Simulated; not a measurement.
Consider GaSb.

Input file:

```
crystal:
  lattice:
    - [0.0, 0.0, 6.3243450759]
    - [0.0, -5.5314680354, 3.162172538]
    - [5.5314680354, 0.0, 3.162172538]
  atoms:
    - { symbol: Ga, position: [0.875, 1.0, 0.5] }
    - { symbol: Ga, position: [0.375, 0.0, 0.5] }
    - { symbol: Ga, position: [0.125, 0.5, 0.0] }
    - { symbol: Ga, position: [0.625, 0.5, 0.0] }
    - { symbol: Sb, position: [0.75, 0.5, 0.5] }
    - { symbol: Sb, position: [0.25, 0.5, 0.5] }
    - { symbol: Sb, position: [0.0, 1.0, 0.0] }
    - { symbol: Sb, position: [0.5, 1.0, 0.0] }
basis:
  ecutwfc: 420
kpoints:
  mp_grid: { grid: [12, 12, 12] }
hamiltonian:
  xc: pbe
scf:
  occupations: { method: gaussian, width: 0.15 }
output:
  forces: true
  stress: true
  eigenvalues: true
  write_density: true
  write_potential: true
  elf: true
  volumetric_format: npy
```

Launched as:

```sh
dft run input.yaml --threads 1 --pin off --max-ram 2560MiB --backend cpu --events-out ev --progress --plain --runs-dir out
```

Space group I-4m2; a cell that goes back to a database of computed crystals (as listed there, or changed since), not necessarily the ambient phase.

The calculation used DFT PBE, scalar-relativistic, plane waves, PAW.

Predict the valence pseudo-density and electron localisation function between the atoms.

Answer. Ga–Sb (2.88 Å): ρ at the midpoint is about 0.28 e/Å³; the ELF peaks at about 0.60 between the atoms.
Sb–Sb (3.16 Å): the density is about 0.22 e/Å³ at the midpoint; the ELF is about 0.45 at the midpoint.

Does the calculation give a band gap?

Answer. It is gapless in this calculation (a metal or semimetal).

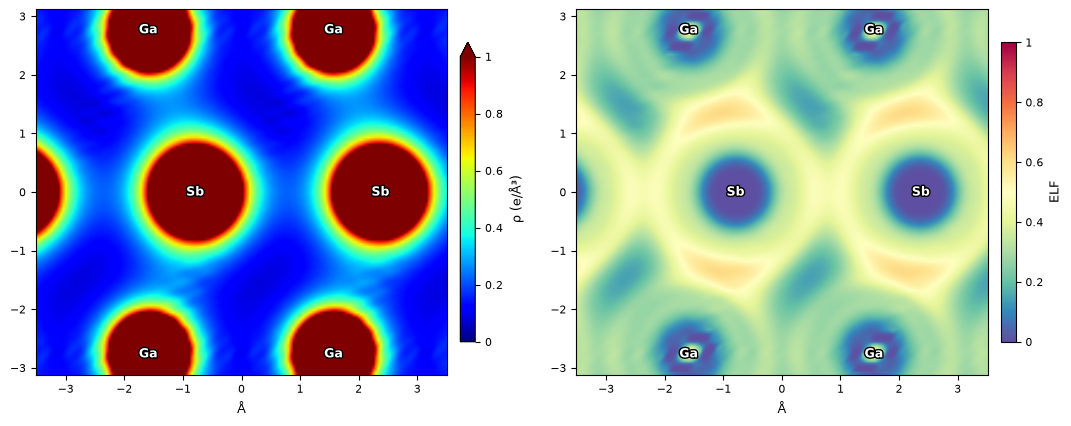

Computed valence pseudo-density and electron localisation function on the (001) plane of the calculation cell, in this order. 

In a PAW calculation such maps are meaningful between the atoms, not at the nuclei.

Cost: the PBE single point behind this (8 atoms in its input) took 1.9 min of wall time on one thread of Intel Xeon 6975P-C (Granite Rapids), with a peak memory of 1.5 GiB. The host was shared, so the time is rough. The program was a development build.
